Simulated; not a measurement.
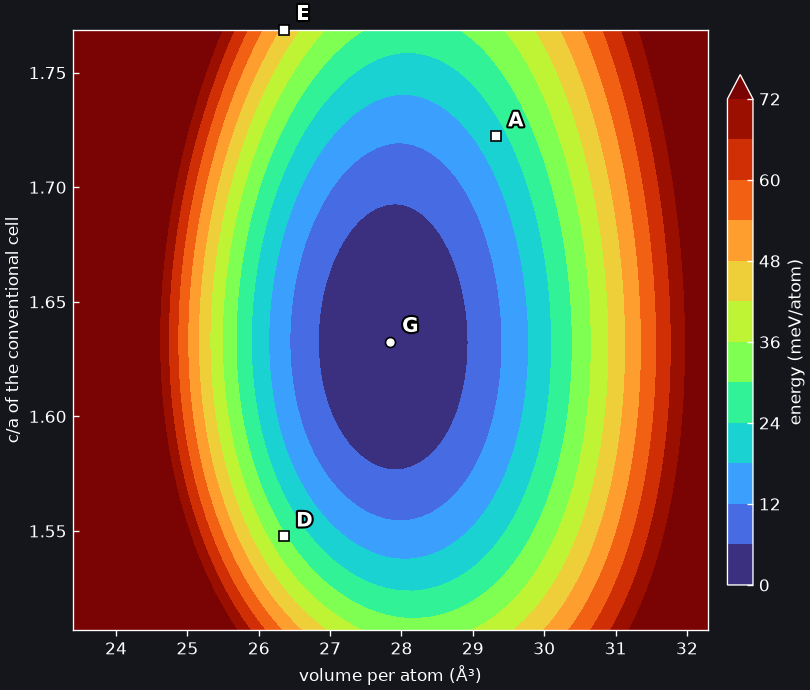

Cd₂SeS (P3m1, No. 156; 4 atoms in the cell). The energy is mapped over volume and the cell's shape. First axis: volume per atom. Second axis: c/a of the conventional cell. Nothing is relaxed (fractional coordinates fixed). The grid has 7 × 7 points. Points are written as (first, second). Energies are in meV/atom, from the lowest grid point. Method: DFT PBE, scalar-relativistic, plane waves, PAW. Settings: cutoff 420 eV, k-mesh 9×9×4 in the order of the run's cell vectors, gaussian smearing 0.05 eV, no spin polarisation.

In the figure: filled contours, one colour for all values above the top of the scale, lettered points. Between grid points the surface is interpolated.

Q: Rank the lettered points by energy, lowest first.

A: G (0 meV/atom), A (22 meV/atom), D (31 meV/atom), E (46 meV/atom).

Q: What kind of point is each of A, D, G: minimum, saddle, maximum or slope?

A: A: on a slope; D: on a slope; G: minimum. (In these two coordinates alone; a stationary point may lie a little off the grid point.)

Timing: the run behind this (4 atoms in its input) took 25 min of wall time on one thread of Arm Neoverse N1. The command was `dft run input.yaml --threads 1 --pin off --max-ram 2048MiB --backend cpu --events-out ev --progress --plain --runs-dir out`. The host was shared, and the program was a development build.
